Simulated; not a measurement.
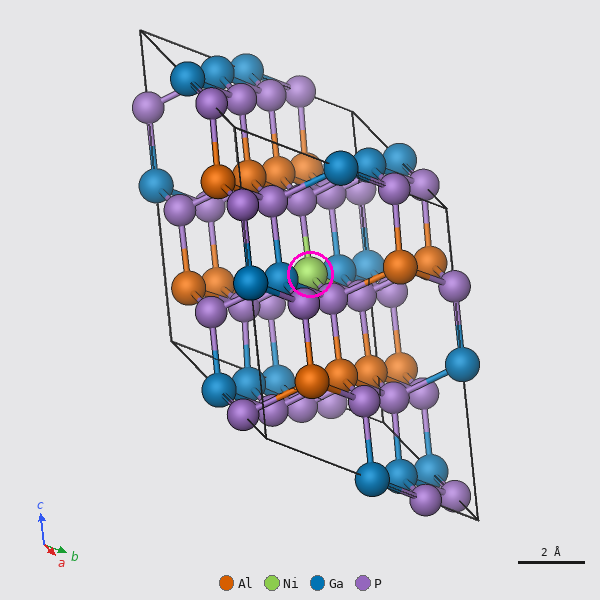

This ball-and-stick model is shown slightly off an axis. The lines enclose the supercell; boundary atoms appear with their images. The host is AlGaP2, in a cell of 32 sites, and the cell carries a charge of -1. A ring marks the defect's site.

Question: Describe the defect.

Answer: Nickel on a gallium site (a substitutional impurity). It is bonded to four P in a tetrahedral arrangement at about 2.3 Å.

Run with an electronic-structure code, DFT PBE, scalar-relativistic, plane waves, PAW and these settings: plane waves to 420 eV, Brillouin-zone sampling on a 2×2×2 mesh, Gaussian smearing of 0.01 eV, collinear spins.

Question: Is a magnetic moment found?

Answer: Yes, a net moment of 2.0 μB per cell in this solution.

The atoms were relaxed in the host's cell with the program, DFT PBE, scalar-relativistic, plane waves, PAW.

Cost: the PBE relaxation behind this (32 atoms in its input) needed 4.1 min on 4 threads of Arm Neoverse V2, with a peak memory of 2.2 GiB. The machine was shared, so the time is rough. The program was a development build.
